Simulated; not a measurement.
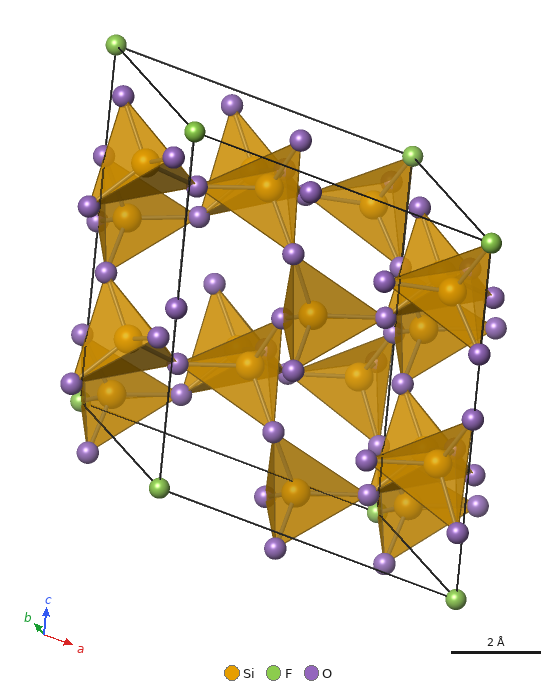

Polyhedral model, viewed slightly off an axis. The frame is the cell (the run's own, in a reduced setting); atoms at its boundary are shown with their periodic copies. Some neighbours outside the box are added.

Bond cut-offs: F–Si up to 1.95 Å, O–Si up to 2.05 Å (cut-off distances).

The composition is Si12O23F.

### Which atoms are bonded to O?

Each O has two Si in a bent arrangement at about 1.6 Å.

### Does the bonding give isolated units, chains, sheets or a framework?

The bonds build a three-dimensional framework.

The model was built from a structure listed in the Materials Project, repeated into a supercell with a point defect put in. The atoms were relaxed in a fixed cell with DFT, PBE, plane-wave PAW, scalar-relativistic.

Timing: the run behind this (36 atoms in its input) took 15 min of wall time on one thread of Arm Neoverse V1. The host was shared with other jobs. The program was a development build.
